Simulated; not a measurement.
Consider Hg.

Input

```
crystal:
  lattice:
    - [-3.1835276129, 3.1835276129, 3.2994928506]
    - [3.1835276129, -3.1835276129, 3.2994928506]
    - [3.1835276129, 3.1835276129, -3.2994928506]
  atoms:
    - { symbol: Hg, position: [0.079267, 0.125, 0.454267] }
    - { symbol: Hg, position: [0.670733, 0.625, 0.545733] }
    - { symbol: Hg, position: [0.375, 0.920733, 0.045733] }
    - { symbol: Hg, position: [0.875, 0.329267, 0.954267] }
hamiltonian:
  xc: pbe
  pseudopotentials: { kind: paw }
kpoints:
  mp_grid: { grid: [6, 6, 6] }
scf:
  occupations: { method: fermi_dirac, width: 0.05 }
output:
  forces: true
  stress: true
  eigenvalues: true
  write_density: true
  write_potential: true
  elf: true
  volumetric_format: npy
```

Command:

```sh
dft run input.yaml --threads 2 --pin off --max-ram 5120MiB --backend cpu --events-out ev --progress --plain --runs-dir out
```

Below, planes, directions and counts refer to the conventional cell (a = 6.37 Å, b = 6.37 Å, c = 6.60 Å, α = 90.00°, β = 90.00°, γ = 90.00°).

Space group I-42d; a structure from a database of computed crystals, not necessarily the ambient phase.

Theory: Kohn-Sham DFT of a periodic cell, PBE, built-in PAW.

### Predict the valence pseudo-density and electron localisation function between the atoms.

Hg–Hg (3.35 Å): ρ at the midpoint is about 0.12 e/Å³; the ELF is about 0.10 at the midpoint (no localised pair shows between them).

### Does the calculation make it a metal, or give it a gap?

It has no gap at the Fermi level at this level of theory.

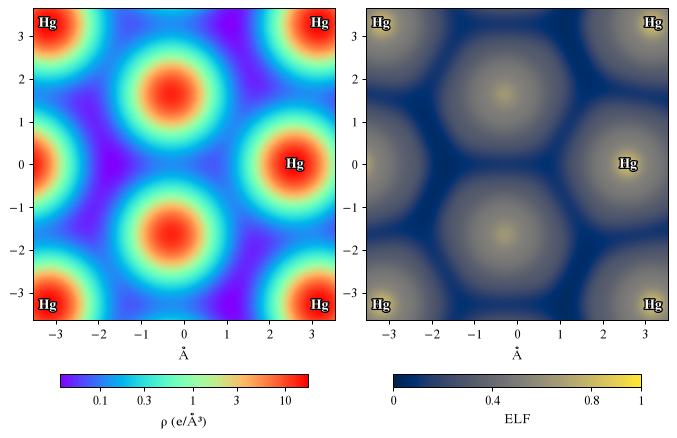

Computed valence pseudo-density and electron localisation function on the (010) plane of the conventional cell, in this order. Atoms just off the plane (Hg, 0.3 Å away) can leave unmarked features too.

The density is the valence pseudo-density of a PAW calculation; it isn't the true density close to the nuclei.

Run time: the PBE single point behind this (4 atoms in its input) took 10 s (wall time) on 2 threads of Arm Neoverse V1, with a peak memory of 0.41 GiB. The host was shared, and the program was a development build.
